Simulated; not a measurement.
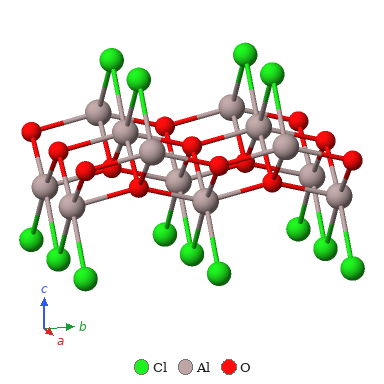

System: AlClO (a slab or sheet, periodic in two directions). The picture shows the slab (repeated in the plane, vacuum cut away).

The given structure:
```yaml
crystal:
  lattice:
    - [3.15240, 0.00000, 0.00000]
    - [0.00000, 3.63620, 0.00000]
    - [0.00000, 0.00000, 36.03280]
  atoms:
    - { symbol: Cl, position: [0.00000, 0.00000, 0.43025] }
    - { symbol: Al, position: [0.50000, 0.00000, 0.47694] }
    - { symbol: O, position: [0.50000, 0.50000, 0.48915] }
    - { symbol: O, position: [0.00000, 0.00000, 0.51085] }
    - { symbol: Al, position: [0.00000, 0.50000, 0.52306] }
    - { symbol: Cl, position: [0.50000, 0.50000, 0.56975] }
```

Method: a free-standing sheet under strain in its plane, atoms relaxed at each strain, energy counts from the given unstrained cell, the sheet is isolated along c, plane waves with PAW datasets, Γ-centred k mesh. Level: PBE with D3(BJ), no spin polarisation.

- wave cutoff: 420 eV
- k mesh: 8×6×1
- occupations: Gaussian
- smearing width: 0.02 eV
- boundary: isolated
- strain kind: biaxial

Predict the energy change against strain. The strain takes the values −4, −2, 0, 2, 4, 7 %.

The energy rises on both sides of the starting structure, which is therefore the lowest of these points. The energy change is 261 meV/cell at strain −4 % and 643 meV/cell at 7 %; the lowest computed point is at strain 0 % (0 meV/cell), and no other minimum shows among the points.

```json
{"strain (%)": "-4", "energy change (meV/cell)": "261"}
{"strain (%)": "-2", "energy change (meV/cell)": "63"}
{"strain (%)": "0", "energy change (meV/cell)": "0"}
{"strain (%)": "2", "energy change (meV/cell)": "58"}
{"strain (%)": "4", "energy change (meV/cell)": "222"}
{"strain (%)": "7", "energy change (meV/cell)": "643"}
```

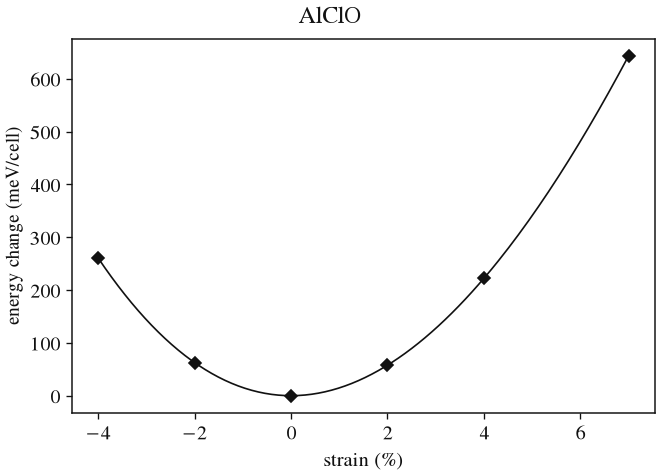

Wall times with 6 atoms in the input: PBE+D3(BJ) relaxation (5 runs), 52 to 75 s each; PBE+D3(BJ) cell relaxation, 58 s. They ran on one thread (processor not recorded). Each time covers all that its run computed. The program was a development build.
